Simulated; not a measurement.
Phonon calculation, with input and output: TiO₂ (part 1 of 2)

TiO₂ (12 atoms in the cell), computed with DFT, PBEsol, plane waves, PAW, no spin polarisation.

The structure derives from a Materials Project entry. The geometry comes from this level: PBEsol.

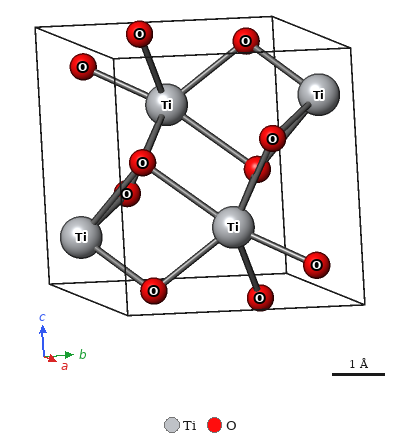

**Figure 1.** The structure as given in the input (ball-and-stick view of the cell of the calculation, seen slightly off an axis). An atom can appear more than once, as a periodic image. Near neighbours in the periodic cell (some may lie outside the picture): Ti has 7 O at 1.87 to 2.19 Å; O has 4 Ti at 2.00 to 2.19 Å; O has 3 Ti at 1.87 to 2.02 Å.

Input file
```yaml
crystal:
  lattice:
    - [4.7805253892, 0.0, -0.0077871485]
    - [0.0, 4.8613531031, 0.0]
    - [-0.8652036055, 0.0, 4.9271401848]
  atoms:
    - { symbol: Ti, position: [0.2786107004, 0.4450369233, 0.7135713535] }
    - { symbol: Ti, position: [0.7213892996, 0.9450369233, 0.7864286465] }
    - { symbol: Ti, position: [0.7213892996, 0.5549630767, 0.2864286465] }
    - { symbol: Ti, position: [0.2786107004, 0.0549630767, 0.2135713535] }
    - { symbol: O, position: [0.4437993466, 0.7413887062, 0.9694721191] }
    - { symbol: O, position: [0.5562006534, 0.2413887062, 0.5305278809] }
    - { symbol: O, position: [0.5562006534, 0.2586112938, 0.0305278809] }
    - { symbol: O, position: [0.4437993466, 0.7586112938, 0.4694721191] }
    - { symbol: O, position: [0.0652053373, 0.3278538123, 0.3466568078] }
    - { symbol: O, position: [0.9347946627, 0.8278538123, 0.1533431922] }
    - { symbol: O, position: [0.9347946627, 0.6721461877, 0.6533431922] }
    - { symbol: O, position: [0.0652053373, 0.1721461877, 0.8466568078] }
kpoints:
  mp_grid: { grid: [4, 4, 4] }
hamiltonian:
  xc: pbesol
scf:
  occupations: { method: fixed }
phonons:
  method: dfpt
  dielectric: true
  qpoints: [[0, 0, 0]]
  rigid_motions: translations
```

Run on 1 × NVIDIA H100 80GB HBM3, 2 threads of AMD EPYC (Zen 3), 144 GiB of memory available, shared host.

Log
```
Engine: dft, x86_64-unknown-linux-gnu
Pseudopotentials: kind: paw
Pseudopotential: Ti, paw, valence charge 12, recommended cutoff 420 eV (normal), Ti.paw
Pseudopotential: O, paw, valence charge 6, recommended cutoff 420 eV (normal), O.paw
Functional definition: PBEsol
  exchange = pbesol_x
  correlation = pbesol_c
Crystal: 12 atoms, lattice volume = 114.473 Å³
Basis set: ecut = 420 eV, 2245 PW (Γ), exchange–correlation on 64×72×72 points (8 copies of the dense FFT grid, shifted against one another)
Bands: 60, of which v1, the nominal top of the filled ones, is band 48 counted from 1 (47 counted from 0)
Symmetry: 4 space group operations
k-points: 36 of 64 (irreducible under 1 space group operation, time reversal used)
Non-local potential: Ti, projectors of the file, l = 0: 3, l = 1: 2, l = 2: 3, l = 3: 1
Non-local potential: O, projectors of the file, l = 0: 2, l = 1: 2, l = 2: 1
PAW form: soft (Blöchl's): semilocal exchange-correlation on the pseudo side does not see the compensation charge
PAW frozen core: Ti, regenerated for the run's functional, and the local potential with it (the file was generated under x = pbe(κ = 0.804, μ = 0.2195149727645171), c = pbe(β = 0.06672455060314922))
PAW frozen core: O, regenerated for the run's functional, and the local potential with it (the file was generated under x = pbe(κ = 0.804, μ = 0.2195149727645171), c = pbe(β = 0.06672455060314922))
PAW one-centre angular grid: Ti, 590 points (default); XC on 64 Gauss nodes
PAW one-centre angular grid: O, 110 points (default); XC on 64 Gauss nodes
Initial density: superposition of atomic densities (neutral atoms: chi_scale 0, normalization atom), corrected by the library's trained network
Initial wavefunctions: pseudopotential atomic-orbital guess
Functional: x = pbesol(κ = 0.804, μ = 0.12345679012345678), c = pbesol(β = 0.046)
SCF iter   1: F=—  HF=-14399.277601 eV  |F-HF|=—  |Δ(HF+E_count)|=         —  Δρ=2.48e-2  dr2=6.24e-1  ethr=1.77e-3  ⟨swp⟩=3.5  Hψ=7193  notcnv=0  defer=240
preconditioner: auto → Resta (q_TF=auto, 2.649 Å⁻¹)  ε∞=9.0  [insulator: Δε(μ)=2.007 eV  Ē_g=9.811 eV  n_scr=30 (ndim 8)  ℏωp=27.8 eV  f_vac=0.021  ε∞_Penn≈9.0]
SCF iter   2: F=—  HF=-14399.187565 eV  |F-HF|=—  |Δ(HF+E_count)|=   9.00e-2  Δρ=1.25e-2  dr2=1.56e-1  ethr=6.50e-4  ⟨swp⟩=2.1  Hψ=3706  notcnv=0  defer=322
SCF iter   3: F=—  HF=-14399.160994 eV  |F-HF|=—  |Δ(HF+E_count)|=   2.66e-2  Δρ=3.31e-3  dr2=7.50e-3  ethr=1.63e-4  ⟨swp⟩=2.0  Hψ=2910  notcnv=0  defer=345
SCF iter   4: F=—  HF=-14399.160768 eV  |F-HF|=—  |Δ(HF+E_count)|=   2.26e-4  Δρ=9.09e-4  dr2=9.91e-4  ethr=7.81e-6  ⟨swp⟩=2.0  Hψ=3616  notcnv=0  defer=360
SCF iter   5: F=—  HF=-14399.160934 eV  |F-HF|=—  |Δ(HF+E_count)|=   1.66e-4  Δρ=4.49e-4  dr2=1.65e-4  ethr=1.03e-6  ⟨swp⟩=2.0  Hψ=2777  notcnv=0  defer=218
SCF iter   6: F=—  HF=-14399.160280 eV  |F-HF|=—  |Δ(HF+E_count)|=   6.54e-4  Δρ=9.82e-5  dr2=1.82e-5  ethr=1.72e-7  ⟨swp⟩=2.0  Hψ=2816  notcnv=0  defer=200
SCF iter   7: F=—  HF=-14399.160280 eV  |F-HF|=—  |Δ(HF+E_count)|=   2.68e-7  Δρ=5.79e-5  dr2=3.70e-6  ethr=1.90e-8  ⟨swp⟩=3.0  Hψ=3664  notcnv=0  defer=200
SCF iter   8: F=—  HF=-14399.160777 eV  |F-HF|=—  |Δ(HF+E_count)|=   4.97e-4  Δρ=1.03e-5  dr2=1.45e-7  ethr=3.86e-9  ⟨swp⟩=2.6  Hψ=3901  notcnv=0  defer=200
SCF iter   9: F=—  HF=-14399.160777 eV  |F-HF|=—  |Δ(HF+E_count)|=   6.61e-8  Δρ=3.32e-6  dr2=1.31e-8  ethr=1.51e-10  ⟨swp⟩=2.7  Hψ=3796  notcnv=0  defer=200
SCF iter  10: F=—  HF=-14399.160777 eV  |F-HF|=—  |Δ(HF+E_count)|=  7.64e-10  Δρ=7.49e-7  dr2=5.60e-10  ethr=1.36e-11  ⟨swp⟩=2.0  Hψ=3492  notcnv=0  defer=200
SCF iter  11: F=-14399.160777 eV  HF=-14399.160777 eV  |F-HF|=1.82e-12  |Δ(HF+E_count)|=  1.00e-10  Δρ=2.02e-7  dr2=5.14e-11  ethr=1.00e-12  ⟨swp⟩=13.2  Hψ=12415  notcnv=0
SCF 1 converged in 11 iterations: F = -14399.160777 eV  dr2 = 5.14e-11
  greatest PAW one-centre occupation: 0.999 electrons in one spin orbital (limit 2), on the Ti atom at site 3 (counted from 0), in its partial waves of l = 0
the response reads at least the filled bands of the reference SCF and the lowest empty band at each k-point, and that SCF's band table does not vouch for those bands. The notice of the band table in this run's record says why
NSCF: frozen V_eff on 1 k-points
NSCF: frozen V_eff on 1 k-points
NSCF: frozen V_eff on 30 k-points, pencils in batches of 32, up to order 240
NSCF: frozen V_eff on 30 k-points
DFPT response loops at q = (0, 0, 0) (fractional): preconditioner auto → Resta (q_TF=auto, 2.649 Å⁻¹)  ε∞=5.2 (no band partly filled); β = 1.00, the filter's whole step (`scf.mixing.beta` (0.50) is not read by the response loops at its default; to damp them type it under 1.00, their step now; it binds the ground state too); Anderson in place of MSR1; while a model of the screening serves, it and β = 1 on shorter waves in the place of filter and β
DFPT response loops at Γ: preconditioner auto → Resta (q_TF=auto, 2.649 Å⁻¹)  ε∞=5.2 (no band partly filled); β = 1.00, the filter's whole step (`scf.mixing.beta` (0.50) is not read by the response loops at its default; to damp them type it under 1.00, their step now; it binds the ground state too); Broyden in place of MSR1
── the response to a field inside a basis, on 4×4×4 k-points: an SCF that follows is theirs, and a resumed run solves both again ──
Bands: 49, of which v1, the nominal top of the filled ones, is band 48 counted from 1 (47 counted from 0)
k-points: 16 of 64
Initial density: handed on by an earlier stage of this run
Initial wavefunctions: pseudopotential atomic-orbital guess (no wavefunctions were taken with the density)
Eigensolver: Dense (16 Hₖ)
SCF iter   1: F=—  HF=-14398.989931 eV  |F-HF|=—  |Δ(HF+E_count)|=         —  Δρ=7.69e-4  dr2=1.65e-4  ethr=1.00e-1
preconditioner: auto → Resta (q_TF=auto, 2.649 Å⁻¹)  ε∞=5.1  [insulator: Δε(μ)=2.436 eV  Ē_g=16.112 eV  n_scr=30 (ndim 8)  ℏωp=32.6 eV  f_vac=0.019  ε∞_Penn≈5.1]
SCF iter   2: F=—  HF=-14398.989960 eV  |F-HF|=—  |Δ(HF+E_count)|=   2.85e-5  Δρ=3.91e-4  dr2=7.92e-5  ethr=1.71e-7
SCF iter   3: F=—  HF=-14398.989973 eV  |F-HF|=—  |Δ(HF+E_count)|=   1.28e-5  Δρ=2.13e-4  dr2=2.33e-5  ethr=8.25e-8
SCF iter   4: F=—  HF=-14398.989973 eV  |F-HF|=—  |Δ(HF+E_count)|=   1.16e-7  Δρ=3.25e-5  dr2=1.00e-6  ethr=2.43e-8
SCF iter   5: F=—  HF=-14398.989973 eV  |F-HF|=—  |Δ(HF+E_count)|=   2.62e-7  Δρ=2.54e-5  dr2=7.45e-7  ethr=1.04e-9
SCF iter   6: F=-14398.989973 eV  HF=-14398.989973 eV  |F-HF|=7.39e-10  |Δ(HF+E_count)|=   9.75e-8  Δρ=5.88e-6  dr2=4.21e-8  ethr=7.76e-10
SCF 1 converged in 6 iterations: F = -14398.989973 eV  dr2 = 4.21e-8
DFPT response loops at Γ: preconditioner auto → Resta (q_TF=auto, 2.649 Å⁻¹)  ε∞=5.0 (no band partly filled); β = 1.00, the filter's whole step (`scf.mixing.beta` (0.50) is not read by the response loops at its default; to damp them type it under 1.00, their step now; it binds the ground state too); Broyden in place of MSR1
WARN: field response: ε∞ stands inside a basis, on 4×4×4 points; the force constants stand on the 4×4×4 k-mesh, whose period is 12.81 times the interband length at k = (0.0000, 0.0000, 0.0000), direct gap 2.457 eV, under 14: take them and everything formed from them as unconverged, and compare with a denser kpoints.mp_grid
SCF converged after 11 iterations
Free energy (F): -14399.160777 eV
Harris-Foulkes:  -14399.160777 eV  (|F-HF|=1.82e-12)
Internal energy: -14399.160777 eV  (E = F + TS)
E sigma→0 (E₀):  -14399.160777 eV
Fermi energy:    10.422542 eV
--- Per-component energies (eV) ---
  E_band       = -644.362701
  E_kinetic    = 2494.858445
  E_local      = -5635.588316  (includes V_loc(G=0)·N_el)
  E_nonlocal   = 402.490403
  E_hartree    = 2144.352889
  E_xc         = -976.763276
  E_vxc        = -1243.669702  (∫ρ·V_xc dr)
  E_paw        = -5298.421007  (= ΣΔE_a)
  E_vpaw       = -951.179302  (= ΣTr[D̂ρ^β])
  E_aug_tail   = 0.020247  (compensation charges beyond the density's cutoff)
  E_ewald      = -7530.950004
  E_core_change = 0.839841  (= ΣΔE_core)
  E_smearing   = -0.000000  (= −TS)
  E_closure    = 0.000000  (closes the sum)
  Σ components = -14399.160777   (vs F -14399.160777, Δ=0.00e0)
--- Band table (eV; the first three rows and the last of 36) ---
  k-point 0: bands = ["-45.9001", "-45.8589", "-45.8572", "-45.8548", "-22.4845", "-22.4575", "-22.4312", "-22.3424", "-22.2822", "-22.2347", "-22.2197", "-22.1969", "-22.1872", "-22.1750", "-22.1235", "-22.0906", "-8.2089", "-6.4761", "-6.4200", "-6.1258", "-6.0408", "-6.0313", "-6.0140", "-5.8120", "4.5063", "4.5181", "5.1673", "5.3177", "5.3350", "5.5177", "6.2089", "6.7730", "6.8106", "6.9390", "7.1682", "7.3007", "7.9163", "8.2412", "8.2740", "8.3897", "8.6261", "9.1014", "9.1277", "9.3078", "9.7378", "9.7755", "10.4048", "10.4225", "12.8796", "12.9379", "13.3805", "13.4770", "13.6469", "13.8448", "14.0423", "14.3414", "14.4258", "14.6995", "15.1701", "15.1785"]
  k-point 1: bands = ["-45.8938", "-45.8633", "-45.8583", "-45.8555", "-22.4560", "-22.4252", "-22.4162", "-22.3665", "-22.2926", "-22.2510", "-22.2333", "-22.1975", "-22.1709", "-22.1638", "-22.1293", "-22.1287", "-7.9828", "-6.7595", "-6.3536", "-6.1742", "-6.0818", "-6.0264", "-5.9854", "-5.8430", "4.6392", "4.7828", "5.3248", "5.3997", "5.7268", "5.7667", "6.0891", "6.5368", "6.5737", "7.0379", "7.3233", "7.4808", "7.8060", "7.9976", "8.1543", "8.4101", "8.6322", "8.8574", "8.8794", "9.2579", "9.3393", "9.7830", "10.0917", "10.2539", "12.8959", "13.0954", "13.2992", "13.3928", "13.7842", "13.9041", "14.1536", "14.3722", "14.4907", "14.4959", "15.1712", "15.2389"]
  k-point 2: bands = ["-45.8786", "-45.8786", "-45.8569", "-45.8569", "-22.4068", "-22.4068", "-22.3831", "-22.3831", "-22.3029", "-22.3029", "-22.2110", "-22.2110", "-22.1754", "-22.1754", "-22.1392", "-22.1392", "-7.4041", "-7.4041", "-6.2264", "-6.2264", "-6.0820", "-6.0820", "-5.9292", "-5.9292", "4.9943", "4.9943", "5.4197", "5.4197", "5.9274", "5.9274", "6.3641", "6.3641", "6.9511", "6.9511", "7.3101", "7.3101", "7.7001", "7.7001", "8.0384", "8.0384", "8.5933", "8.5933", "9.1346", "9.1346", "9.2919", "9.2919", "9.9915", "9.9915", "13.0792", "13.0792", "13.2864", "13.2864", "13.9140", "13.9140", "14.2322", "14.2322", "14.6038", "14.6038", "15.2691", "15.2691"]
```

Cost: the PBEsol phonon run behind this needed 36 s (wall time) on one NVIDIA H100 GPU, with 2 threads of AMD EPYC 7R13 (Zen 3). The machine was shared, so the time is rough. The program was a development build.
